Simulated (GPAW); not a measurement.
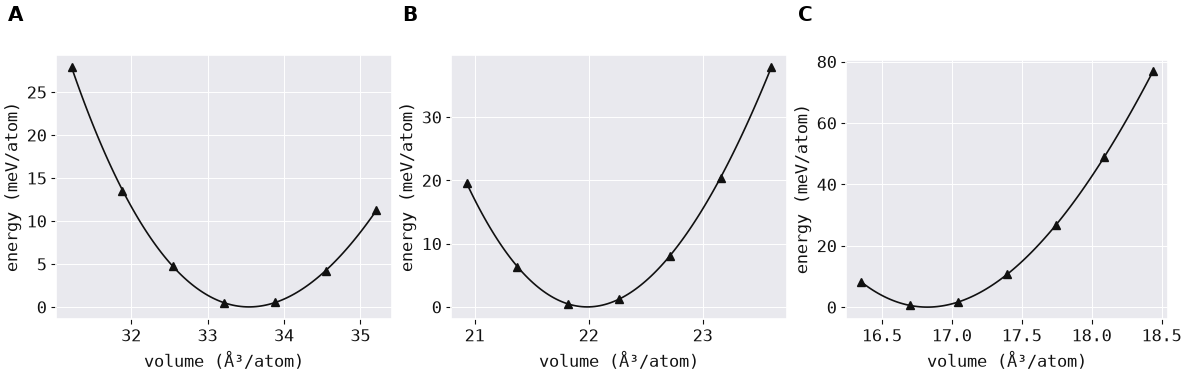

Each panel shows the energy against volume for one of these solids: C, P6/mmm (No. 191); HgTe, F-43m (No. 216); NbAs, I4_1md (No. 109).

Method: PAW DFT in plane waves, on a grid or in atomic orbitals, no spin polarisation; energies at scaled volumes of the given cell, shape and fractions fixed, counted from the fit's minimum, third-order Birch-Murnaghan fit (GPAW 26.7.0). Level: LDA.

Which panel belongs to which solid?

A is HgTe (energy from 0.48 meV/atom to 27.89 meV/atom, V0 33.54 Å³/atom, B0 48 GPa); B is C (energy from 0.45 meV/atom to 37.87 meV/atom, V0 21.99 Å³/atom, B0 114 GPa); C is NbAs (energy from 0.56 meV/atom to 76.83 meV/atom, V0 16.82 Å³/atom, B0 188 GPa).

For C, limits of the calculation: the atomic fractions, and in a volume scan the shape, are frozen while scaling, which makes layered, chain and framework solids too stiff.

For HgTe, limits of the calculation: outside data set cut short; spin-orbit coupling left out, heavy elements.

For NbAs, limits of the calculation: the atomic fractions, and in a volume scan the shape, are frozen while scaling, which makes layered, chain and framework solids too stiff.

Cost: 3 timed runs behind this (LDA equation of state; inputs of 2 to 4 atoms) needed 49 s to 5.5 min of wall time each, on 1 to 4 threads or MPI ranks of AMD EPYC 9R45 (Zen 5) or Arm Neoverse V2. The hosts were shared, so the times are rough.
